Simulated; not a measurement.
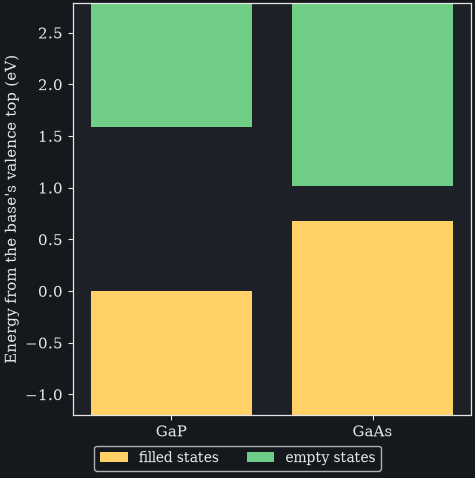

Band line-up at the interface of GaP(111) with a film of GaAs(111) strained to its plane (in-plane strains −4.2 and −4.2 %); bulk band edges are aligned through the mean electrostatic potential of the relaxed stack. Level of theory: DFT PBE, scalar-relativistic, plane waves, PAW.

What are the offsets and the type of line-up?

Answer. Going from GaP to GaAs, the valence top moves by 0.68 eV and the conduction bottom by −0.57 eV. The line-up is type I (straddling): both edges of GaAs lie inside the gap of GaP, so electrons and holes both collect in GaAs.

What are the two gaps?

Answer. The gap of GaP is 1.58 eV and that of the strained GaAs 0.34 eV.

Semilocal gaps are too small, which bears most on the conduction side.
